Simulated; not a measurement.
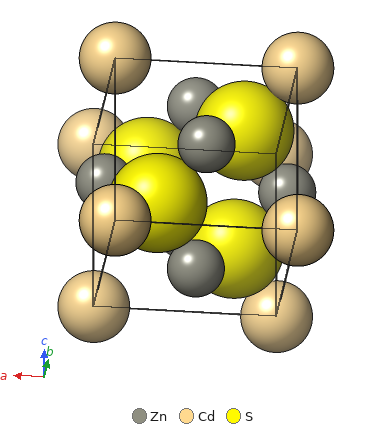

Space-filling representation of a periodic structure, projected from a general direction. The wireframe shows the simulation cell.

Here is the input:
```yaml
crystal:
  lattice:
    - [5.5109539527, 0.0, 0.0]
    - [0.0, 5.5109539527, 0.0]
    - [0.0, 0.0, 5.5109539527]
  atoms:
    - { symbol: Zn, position: [0.0, 0.5, 0.5] }
    - { symbol: Zn, position: [0.5, 0.0, 0.5] }
    - { symbol: Zn, position: [0.5, 0.5, 0.0] }
    - { symbol: Cd, position: [0.0, 0.0, 0.0] }
    - { symbol: S, position: [0.262558451, 0.262558451, 0.262558451] }
    - { symbol: S, position: [0.737441549, 0.737441549, 0.262558451] }
    - { symbol: S, position: [0.262558451, 0.737441549, 0.737441549] }
    - { symbol: S, position: [0.737441549, 0.262558451, 0.737441549] }
kpoints:
  mp_grid: { grid: [4, 4, 4] }
hamiltonian:
  xc: r2scan
scf:
  occupations: { method: fixed }
dielectric: {}
```
Run as:
```sh
dft run input.yaml --threads 4 --pin off --max-ram 5529MiB --backend cpu --events-out ev --progress --plain --runs-dir out
```

Theory: DFT, r2SCAN, plane waves, PAW. Numerical settings: cutoff 500 eV, a 4×4×4 k-point grid, no spin polarisation.

How large a gap does the method give, if there is one?

Answer. A semiconductor at this level, with a gap of 2.30 eV, direct.

State the electronic part of the dielectric constant.

Answer. ε∞ averages 5.5.

The structure comes from a structure listed in the Materials Project. Earlier steps of the study, as a rule a relaxation of our own, may have changed the cell and positions, so they can lie some per cent off the listed ones. The program was used for an electronic-structure calculation on it.

The run behind this (8 atoms in its input) took 77 s of wall time on 4 threads of Arm Neoverse V2, with a peak memory of 2.2 GiB. The host was shared, so the time is rough. The program was a development build.
